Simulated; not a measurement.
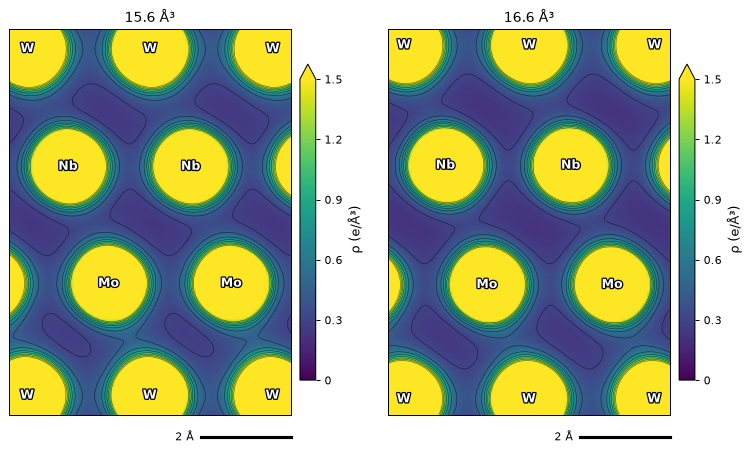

NbMoW. The valence charge density (pseudo) of cells scaled evenly to different volumes (given per atom above each panel), on the (110) plane of each (indices in the axes of the cell below), at one length scale and on one colour scale.

A structure from a database of computed crystals, not necessarily the ambient phase.

Computed with an electronic-structure code, Kohn-Sham DFT of a periodic cell, PBEsol, built-in PAW.

Core electrons are frozen (PAW), and the valence fields are smoothed inside the atomic spheres.

The largest cell:

```
CELL_PARAMETERS angstrom
-1.60428 2.27316 0.00000
1.60428 0.00000 6.80817
1.60428 2.27316 0.00000
ATOMIC_POSITIONS crystal
W 0.66307 0.32614 0.33693
Mo 0.00325 0.00650 0.99675
Nb 0.33368 0.66736 0.66632
```

| volume (Å³/atom) | Mo–W contact in the plane (Å) | ρ at its midpoint (e/Å³) | pressure (GPa) | 
| --- | --- | --- | --- |
| 15.56 | 2.648 | 0.461 | 9.3 | 
| 15.89 | 2.667 | ? | ? | 
| 16.55 | 2.704 | 0.424 | −7.1 | 

### What values belong in the row with question marks?

Over the known rows ln ρ falls by 1.49 per Å of Mo–W distance (the line through the two), which gives 0.448 e/Å³ at 2.667 Å; the calculation gives 0.448 e/Å³. For the pressure, a straight line in volume between the neighbouring rows gives 3.8 GPa; the calculation gives 3.2, lower because pressure rises ever faster on compression.

Timing: 3 timed runs behind this (PBEsol single point; inputs of 3 atoms) took 13 to 14 s of wall time each, on one thread of Intel Xeon at 2.3 GHz. Launch command: `dft run input.yaml --threads 1 --pin off --max-ram 3584MiB --backend cpu --events-out ev --progress --plain --runs-dir out`. The hosts were shared, so the times are rough. The program was a development build.
